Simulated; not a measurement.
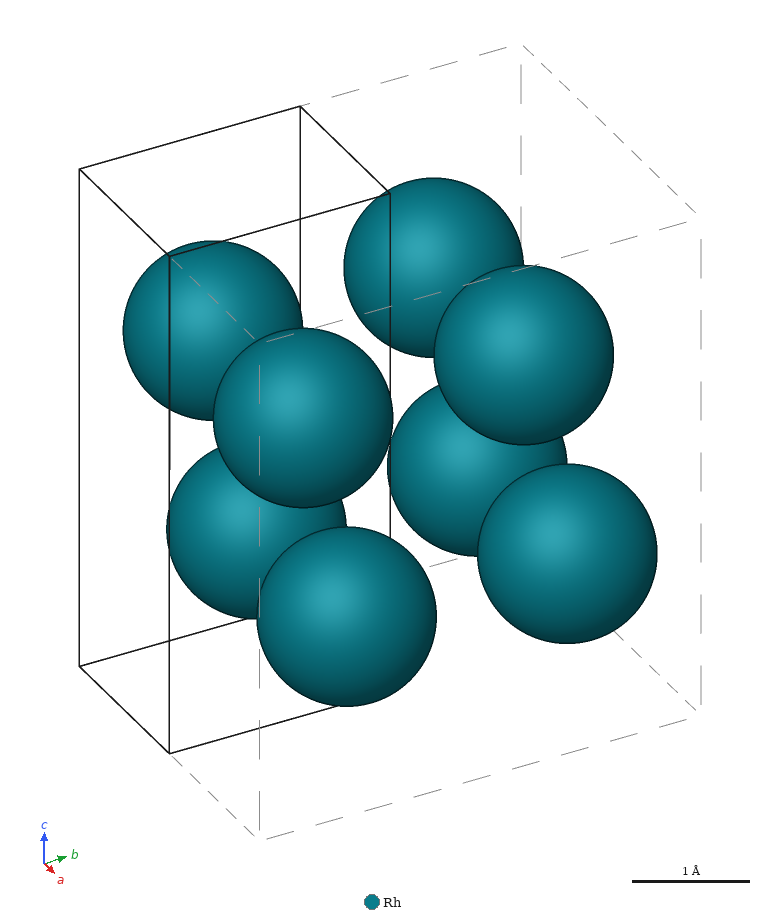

An orthographic spheres-only view of the structure, slightly off an axis. A 2×2×1 array of cells is drawn; the simulation cell has the solid edges.

Full input:
```yaml
crystal:
  lattice:
    - [2.9358024704, 0.0, 0.0]
    - [-1.4679012352, 2.3650972278, 0.0]
    - [0.0, 0.0, 4.428489]
  atoms:
    - { symbol: Rh, position: [0.6666666667, 0.3333333333, 0.75] }
    - { symbol: Rh, position: [0.3333333333, 0.6666666667, 0.25] }
basis:
  ecutwfc: 420
kpoints:
  mp_grid: { grid: [18, 18, 12] }
hamiltonian:
  xc: lda
scf:
  occupations: { method: methfessel_paxton, width: 0.02 }
output:
  forces: true
  stress: true
  eigenvalues: true
```
Run as:
```sh
dft run input.yaml --threads 1 --pin off --max-ram 2560MiB --backend cpu --events-out ev --progress --plain --runs-dir out
```

Run with DFT LDA, scalar-relativistic, plane waves, PAW and these settings: plane waves up to 420 eV, an 18×18×12 k-point mesh, Methfessel-Paxton smearing of 0.02 eV, no spin polarisation.

### Is the electronic structure metallic or gapped?

No gap: in this calculation bands cross the Fermi level.

### State the hydrostatic pressure.

The computed pressure is -30.9 GPa (stretched: it would shrink). The stress isn't hydrostatic: its largest component is 36.9 GPa in size.

Starting structure: a structure listed in the Materials Project. The cell was then strained or its atoms displaced on purpose. A calculation with the program used it as input.

At this level of theory the cell isn't at rest (stretched, at -31 GPa), so its distances can differ from those at equilibrium, the more so the softer the solid.

Time and hardware: the LDA single point behind this (2 atoms in its input) needed 35 s (wall time) on one thread of AMD EPYC (Zen 3), with a peak memory of 0.57 GiB. The host was shared, and the program was a development build.
